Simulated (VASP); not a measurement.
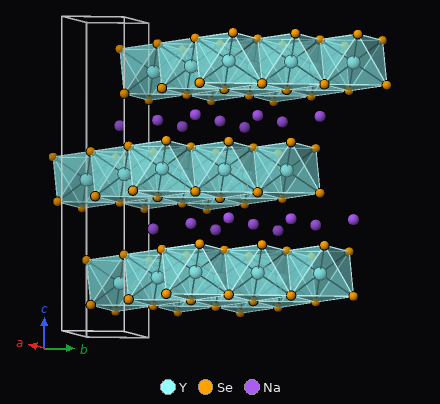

Polyhedra are drawn about Y (bonds: Se–Y below 3.2 Å); other atoms are plain spheres.

The compound is NaYSe₂ (space group R-3m, No. 166), taken as a cell listed in the Materials Project, as set up for an electronic-structure calculation.

Sharing among the drawn polyhedra:

```json
{"site": "Y", "polyhedron": "YSe6 octahedron", "corner-sharing neighbours": "0", "edge-sharing": "6", "face-sharing": "0", "bond (Å)": "2.87"}
```

They form layers of edge-sharing octahedra parallel to (001). Their corner atoms also have Na as close neighbours (those links are not drawn).

Time and hardware: the PBE single point behind this (4 atoms in its input) needed 5.1 min (wall time) on one MPI rank of AMD EPYC 9R45 (Zen 5). The host was shared with other jobs, which can slow a run.
